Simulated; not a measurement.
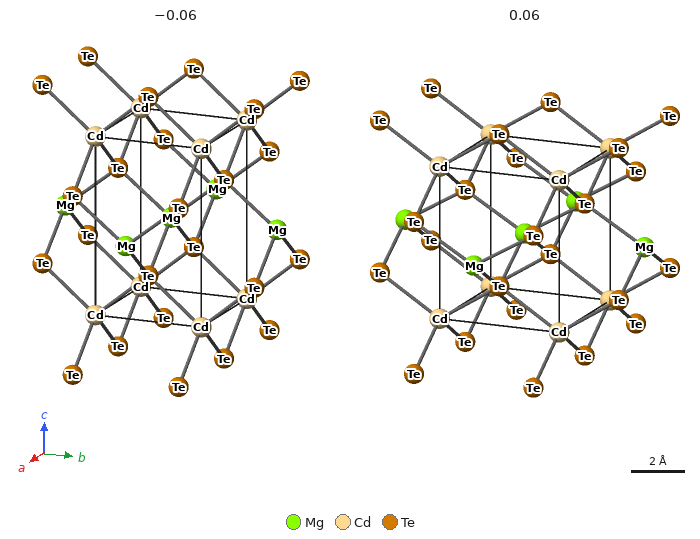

Crystalline MgCdTe₂ (set up in P-4m2), under biaxial strain in the a–b plane (c and atoms relaxed), with energies (extrapolated to zero smearing) counted from the relaxed crystal, which is the row at zero. The picture shows the first and the last member. A ball-and-stick model of the cell of the calculation, seen slightly off an axis.

Computed with an electronic-structure code: DFT PBE, scalar-relativistic, plane waves, PAW. (plane-wave cutoff 420 eV; k-point mesh 6 × 6 × 4; occupations gaussian; smearing width 0.02 eV; no spin polarisation; force threshold 0.008 eV/Å)

```
strain  energy (meV/atom)  a (Å)  c (Å)  band gap (eV)
 −0.06              33.27  4.370  7.027           1.32
 −0.04                  ?      ?      ?              ?
 −0.02               3.42  4.556  6.707           1.38
   0.0               0.00  4.649  6.538           1.38
  0.02               3.08  4.742  6.361           1.28
  0.04              11.87  4.835  6.178           1.14
  0.06              25.66  4.928  5.985           1.00
```

Question: Fill in the missing row.

Answer: A parabola through three neighbouring rows (−0.06, −0.02, 0.0) gives, with Lagrange weights, (0.3333)(33.27) + (1.0000)(3.42) + (−0.3333)(0.00) = 14.51 meV/atom. The calculation gives 14.20 meV/atom (a = 4.463 Å, c = 6.869 Å). The estimate is 0.31 meV/atom too high. For the gap a parabola through the rows −0.06, −0.02, 0.0 gives 1.36 eV, and the calculation 1.37 eV (semilocal gaps, lower than measured ones as a rule). From the first member to the last: Cd–Te 2.827 → 2.908 Å, Mg–Te 2.781 → 2.858 Å.

The whole series:

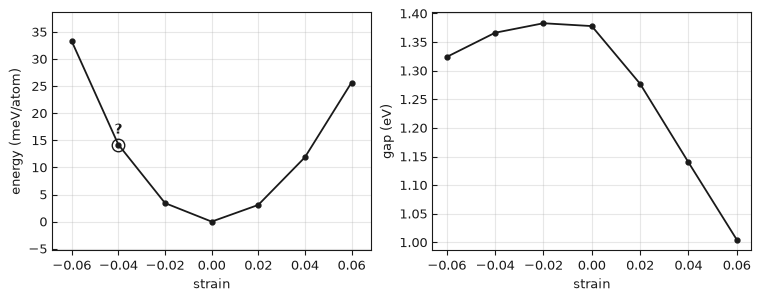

Wall-clock times with 4 atoms in the input, where recorded: PBE single point, 13 s; PBE cell relaxation (6 runs), 69 s to 1.8 min each. They ran on one thread of Arm Neoverse V2. Launch command: `dft run input.yaml --threads 1 --pin off --max-ram 2560MiB --backend cpu --events-out ev --progress --plain --runs-dir out`. Each time covers all that its run computed. The hosts were shared with other jobs. The program was a development build.
